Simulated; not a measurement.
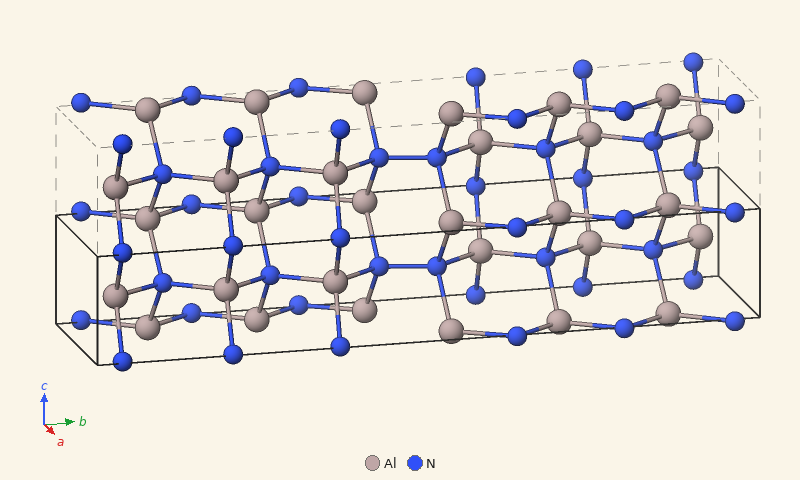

A ball-and-stick rendering, viewed slightly off an axis. A block of 1×1×2 cells is shown, with one conventional unit cell in solid outline. Cell: a = 4.403 Å, b = 18.929 Å, c = 3.114 Å, α = 90.00°, β = 90.00°, γ = 90.00°.

Describe the crystal.

- The structure is one of AlN.
- Space group: Pnnm (No. 58). Lattice: primitive orthorhombic.
- There are 24 atoms in the cell: 12 Al, 12 N.
- With all contacts inside bonding distance counted, the coordination numbers are Al 4 and N 4.

Starting structure: a structure based on an entry of the Materials Project. It was relaxed with DFT PBE, scalar-relativistic, plane waves, PAW under a constraint or pressure on the cell, so some stress remains.

The PBE cell relaxation behind this (24 atoms in its input) took 15 min of wall time on 2 threads of Intel Xeon at 2.5 GHz (Skylake/Cascade Lake), with a peak memory of 0.95 GiB. The host was shared with other jobs. The program was a development build.
